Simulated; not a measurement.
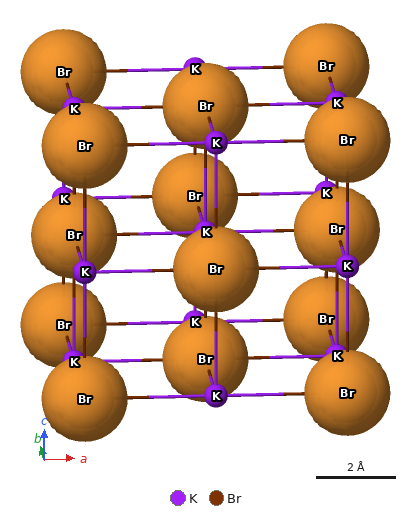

Figure 1: KBr. Isosurface of the ELF at 0.85 (orange), seen at an oblique angle. Core shells and regions of very low density are left out. Sticks mark near contacts.

Space group Fm-3m.

Level of theory: DFT PBE, scalar-relativistic, plane waves, PAW.

Core electrons are frozen (PAW), and the valence fields are smoothed inside the atomic spheres.

The calculation's input:

```
crystal:
  lattice:
    - [0.0203968714, 3.3351370075, 3.2981825641]
    - [3.3644420903, -0.003469421, 3.3220488565]
    - [3.3874002553, 3.3819614648, -0.026427586]
  atoms:
    - { symbol: K, position: [0.0017670191, -4.59585e-05, -0.0018190912] }
    - { symbol: Br, position: [0.4982329809, 0.5000459585, 0.5018190912] }
basis:
  ecutwfc: 420
kpoints:
  mp_grid: { grid: [6, 6, 6] }
hamiltonian:
  xc: pbe
scf:
  occupations: { method: gaussian, width: 0.05 }
output:
  forces: true
  stress: true
  eigenvalues: true
  write_density: true
  write_potential: true
  elf: true
  volumetric_format: npy
relax:
  adjacent_minimum: "off"
  f_tol: 0.01
  max_steps: 80
  cell: { stress_tol: 0.1 }
```

Run with:

```sh
dft run input.yaml --threads 1 --pin off --max-ram 2560MiB --backend cpu --events-out ev --progress --plain --runs-dir out
```

Below, planes, directions and counts refer to the conventional cell (a = 6.71 Å, b = 6.71 Å, c = 6.71 Å, α = 90.05°, β = 89.98°, γ = 89.95°).

The fields are those of the relaxed geometry.

Identify the bonds, lone pairs and shells in this picture.

Answer. At this value the surface marks out four regions wrapped around Br (the valence shell of each), counted in one cell of 8 atoms. Regions shared between cells count once.

Values along some short contacts:
K–Br (3.35 Å): the ELF is about 0.10 at the midpoint; a closed-shell, largely ionic contact.

Does the calculation make it a metal, or give it a gap?

Answer. It is gapped, with a Kohn–Sham gap of 4.3 eV on the k-point mesh (the band edges may lie off the mesh, which would make the gap smaller).

Run time: the PBE cell relaxation behind this (2 atoms in its input) took 54 s (wall time) on one thread of Arm Neoverse V1, with a peak memory of 0.43 GiB. The host was shared with other jobs. The program was a development build.
